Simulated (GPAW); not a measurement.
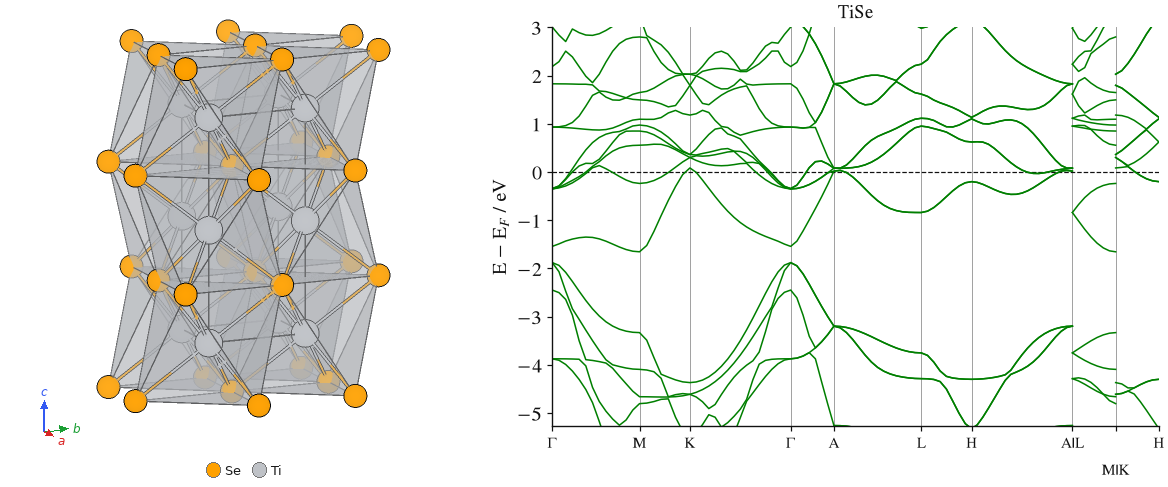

Band structure, beside the structure. Energies are counted from the Fermi level.

Calculation on NiAs-type TiSe, space group P6_3/mmc (No. 194), 4 atoms in the cell, volume scaled by a factor 1.15; a = 3.729 Å, c = 6.517 Å (hexagonal axes).

Level of theory: RPBE, the program's PAW data sets (release 1.2.1) made for this functional, no spin polarisation, no spin-orbit coupling, 9×9×5 k mesh, 600 eV cutoff, Gaussian smearing of 0.05 eV; code GPAW.

**Is there a gap at the Fermi level?**

A metal: 5 bands cross the Fermi level along this path.

Spin-orbit coupling is left out, which matters for Se. The cell is at −7 GPa in this functional. Bands are joined in order of energy, so crossings between the computed points show as kinks or gaps.

Timing: the RPBE band structure behind this (4 atoms in its input) took 3.4 min of wall time on one thread of Arm Neoverse V2. The host was shared, so the time is rough.
